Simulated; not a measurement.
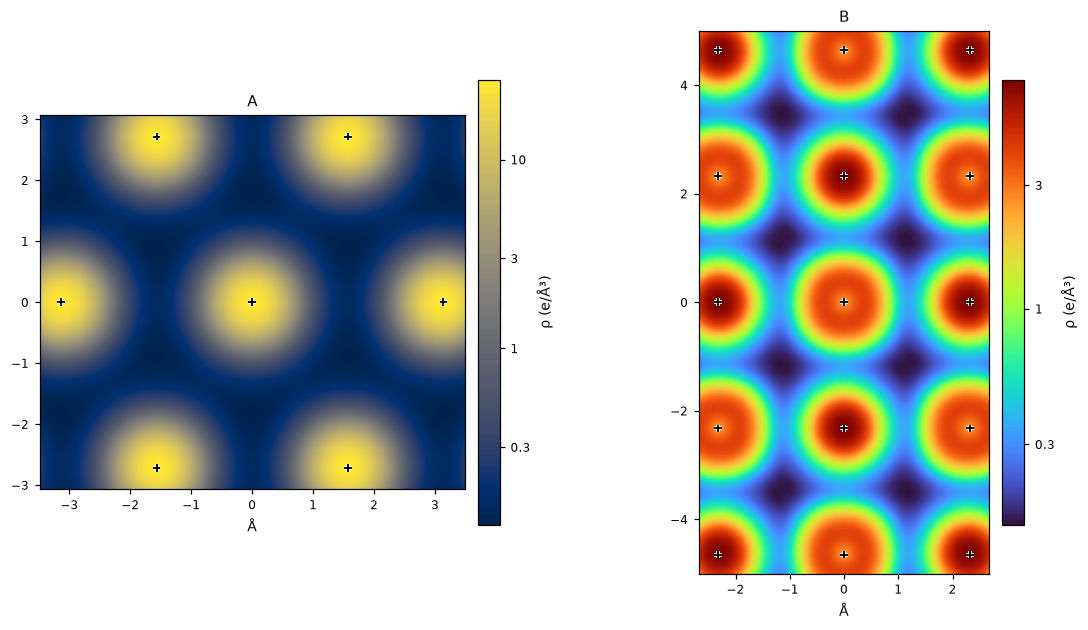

The valence electron density of 2 systems, each on a plane through atoms (crosses mark nuclei in the plane).

Method: Kohn-Sham DFT of a periodic cell, PBE, built-in PAW.

System 1: ZrO, the (100) plane of the conventional cell. Space group Fm-3m; computed pressure about −7 GPa in this cell.

```
Zr O
1.0
     4.65060    0.00000    0.00000
     0.00000    4.65060    0.00000
     0.00000    0.00000    4.65060
Zr O
4 4
Cartesian
  0.0000 0.0000 0.0000
  2.3253 2.3253 0.0000
  2.3253 0.0000 2.3253
  0.0000 2.3253 2.3253
  2.3253 0.0000 0.0000
  0.0000 2.3253 0.0000
  0.0000 0.0000 2.3253
  2.3253 2.3253 2.3253
```

System 2: Cd, the (111) plane of the conventional cell. Space group Fm-3m; a structure from a database of computed crystals, not necessarily the ambient phase; computed pressure about 2 GPa in this cell.

Match each panel to its system.

Panel A is system 2, Cd: the plane holds Cd. Cd–Cd (3.14 Å): ρ is about 0.15 e/Å³ halfway. Panel B is system 1, ZrO: the plane holds Zr and O. Zr–O (2.33 Å): the density is about 0.35 e/Å³ at the midpoint.

Cost: of two timed runs behind this (PBE single point), the shorter needed 0.86 s of wall time and the longer 1.1 s, on one thread of Intel Xeon 6975P-C (Granite Rapids) or Intel Xeon at 2.3 GHz. The hosts were shared, and the program was a development build.
